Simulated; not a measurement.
**Energy of LiZn along an even scaling of the cell**

System: LiZn (Fd-3m, 4 atoms in the cell).
Method: Kohn-Sham DFT of a periodic cell, PBE, built-in PAW, no spin polarisation.

The 5 runs differ only in the geometry, by an even scaling of the cell at fixed fractional positions. The structure derives from an entry of the Crystallography Open Database.

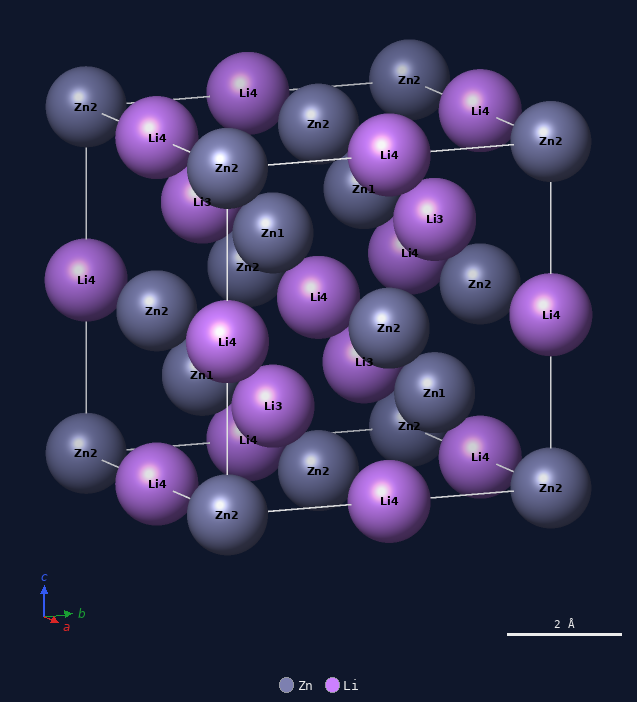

Figure 1. The structure of run 3 (spheres-only view of the cell 4 times as large as that of the calculation, set on its symmetry axes, seen slightly off an axis; atoms are numbered from 1 in the order of the input).

### Input of run 3
```yaml
crystal:
  lattice:
    - [0.0, 3.117, 3.117]
    - [3.117, 0.0, 3.117]
    - [3.117, 3.117, 0.0]
  atoms:
    - { symbol: Zn, position: [0.25, 0.25, 0.25] }
    - { symbol: Zn, position: [0.0, 0.0, 0.0] }
    - { symbol: Li, position: [0.75, 0.75, 0.75] }
    - { symbol: Li, position: [0.5, 0.5, 0.5] }
hamiltonian:
  xc: pbe
  pseudopotentials: { kind: paw }
kpoints:
  mp_grid: { grid: [7, 7, 7] }
scf:
  occupations: { method: fermi_dirac, width: 0.05 }
output:
  forces: true
  stress: true
  eigenvalues: true
  write_density: true
  write_potential: true
  elf: true
  volumetric_format: npy
```

Command:
```bash
dft run input.yaml --threads 2 --pin off --max-ram 5120MiB --backend cpu --events-out ev --progress --plain --runs-dir out
```

Run 4 differs from it as follows:
```diff
-    - [0.0, 3.117, 3.117]
-    - [3.117, 0.0, 3.117]
-    - [3.117, 3.117, 0.0]
+    - [0.0, 3.1580178617, 3.1580178617]
+    - [3.1580178617, 0.0, 3.1580178617]
+    - [3.1580178617, 3.1580178617, 0.0]
```

### Results, with one run withheld

```tsv
run	volume per atom (Å³)	free energy per atom, from the lowest run given (meV)	pressure (GPa)
1	14.233	1.33	1.18
2	14.536	0.00	0.25
3	15.142	2.18	−1.34
4	15.748	?	?
5	16.050	15.18	−3.14
```

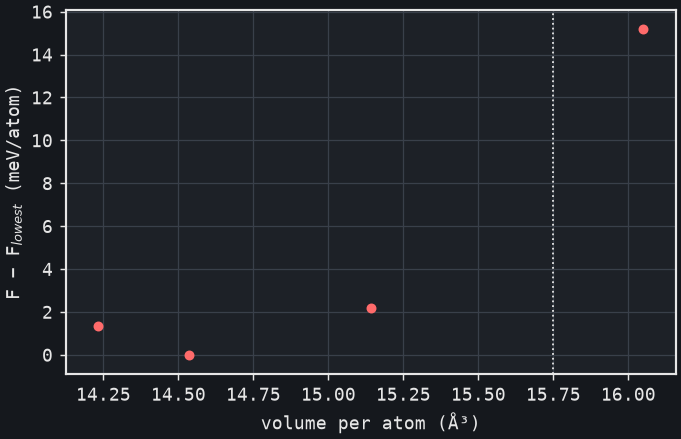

Figure 2. Free energy per atom of the runs given; the dotted line marks run 4.

Estimate the energy of run 4 from the others.

A quadratic polynomial in V^(−2/3) (the Birch–Murnaghan form), fitted to the 4 runs given, misses them by at most 0.01 meV per atom. With x = V^(−2/3) − 0.16468 Å⁻², it reads F = 0.92742 − 767.86 x + 1.501e+05 x² (meV per atom). At run 4 it gives 9.73 meV per atom, and the run itself gives 9.74. The slope of the fit gives a pressure −dF/dV of −2.62 GPa there, and the run prints −2.61 GPa. The fit has its minimum at 14.622 Å³ per atom, where V d²F/dV² gives 40.9 GPa: the bulk modulus at this level, since symmetry fixes the shape and the positions.

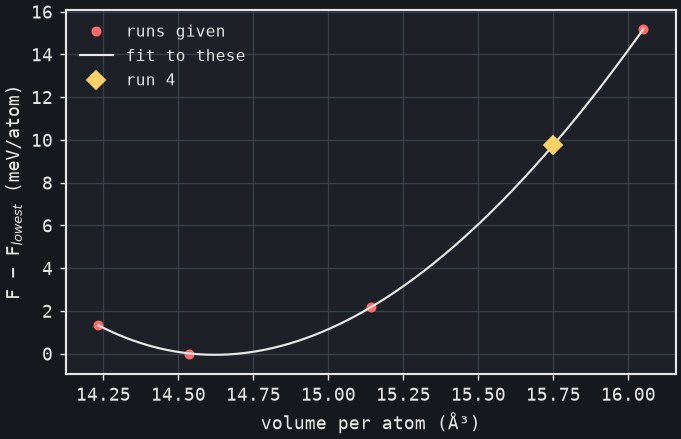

Figure 3. The fit and the withheld run.

### Output, shortened to warnings, some set-up lines, iterations and results (run 4)
```
Basis set: ecut = 420 eV, 1243 PW (Γ), exchange–correlation on 60×60×60 points (8 copies of the dense FFT grid, shifted against one another)
Symmetry: 48 space group operations
k-points: 20 of 343
Initial density: superposition of atomic densities (neutral atoms: chi_scale 0, normalization atom), corrected by the library's trained network
[...]
SCF iter   1: F=—  HF=-7048.258139 eV  |F-HF|=—  |Δ(HF+E_count)|=         —  Δρ=1.19e-3  dr2=6.15e-4  ethr=1.77e-3  ⟨swp⟩=5.8  Hψ=1696  notcnv=0
SCF iter   2: F=—  HF=-7048.256990 eV  |F-HF|=—  |Δ(HF+E_count)|=   1.15e-3  Δρ=1.23e-3  dr2=4.75e-4  ethr=2.05e-6  ⟨swp⟩=2.0  Hψ=768  notcnv=0
SCF iter   3: F=—  HF=-7048.256797 eV  |F-HF|=—  |Δ(HF+E_count)|=   1.93e-4  Δρ=4.76e-4  dr2=8.01e-5  ethr=1.58e-6  ⟨swp⟩=2.0  Hψ=579  notcnv=0  defer=2
SCF iter   4: F=—  HF=-7048.256799 eV  |F-HF|=—  |Δ(HF+E_count)|=   1.50e-6  Δρ=9.38e-5  dr2=8.58e-6  ethr=2.67e-7  ⟨swp⟩=2.0  Hψ=589  notcnv=0  defer=2
SCF iter   5: F=—  HF=-7048.256799 eV  |F-HF|=—  |Δ(HF+E_count)|=   5.94e-7  Δρ=9.04e-5  dr2=2.77e-6  ethr=2.86e-8  ⟨swp⟩=2.3  Hψ=494  notcnv=0  defer=2
SCF iter   6: F=—  HF=-7048.256799 eV  |F-HF|=—  |Δ(HF+E_count)|=   4.13e-7  Δρ=4.69e-5  dr2=7.68e-7  ethr=9.22e-9  ⟨swp⟩=2.0  Hψ=637  notcnv=0  defer=2
SCF iter   7: F=-7048.256798 eV  HF=-7048.256799 eV  |F-HF|=1.07e-7  |Δ(HF+E_count)|=   2.32e-7  Δρ=1.48e-5  dr2=8.75e-8  ethr=3.33e-10  ⟨swp⟩=6.4  Hψ=2413  notcnv=0
SCF 1 converged in 7 iterations: F = -7048.256798 eV  dr2 = 8.75e-8
SCF converged after 7 iterations
Free energy (F): -7048.256798 eV
Harris-Foulkes:  -7048.256799 eV  (|F-HF|=1.07e-7)
Internal energy: -7048.230849 eV  (E = F + TS)
E sigma→0 (E₀):  -7048.243824 eV
Entropy (-TS):   -0.025949 eV (-6.487 meV/atom)
Fermi energy:    5.832915 eV
--- Per-component energies (eV) ---
  E_band       = -164.374197
  E_kinetic    = 304.518639
  E_local      = -3976.121171  (includes V_loc(G=0)·N_el)
  E_nonlocal   = 1152.813128
  E_hartree    = 1646.351928
  E_xc         = -295.996125
  E_vxc        = -131.583697  (∫ρ·V_xc dr)
  E_paw        = -3690.268900  (= ΣΔE_a)
  E_vpaw       = -806.680575  (= ΣTr[D̂ρ^β])
  E_aug_tail   = -0.000637  (compensation charges beyond the density's cutoff)
  E_ewald      = -2189.527712
  E_smearing   = -0.025949  (= −TS)
  E_closure    = -0.000000  (closes the sum)
  Σ components = -7048.256798   (vs F -7048.256798, Δ=0.00e0)
--- Forces (eV/Å), atoms counted from 1 ---
  atom   1  Zn    -0.00000000    -0.00000000     0.00000000
  atom   2  Zn    -0.00000000    -0.00000000     0.00000000
  atom   3  Li    -0.00000000     0.00000000     0.00000000
  atom   4  Li    -0.00000000    -0.00000000    -0.00000000
  max |Σ_I F_I| component: 1.11e-16 eV/Å
--- Stress (GPa, compression-positive) ---
       -2.606457      -0.000000       0.000000
       -0.000000      -2.606457      -0.000000
       -0.000000      -0.000000      -2.606457
  P = ⅓ Tr σ = -2.6065 GPa (-26.065 kbar)
```

Cost: 5 timed runs behind this (PBE single point; inputs of 4 atoms) took 0.91 to 1.1 s of wall time each (median 1 s), on 2 threads of Arm Neoverse V2. The hosts were shared, so the times are rough. The program was a development build.
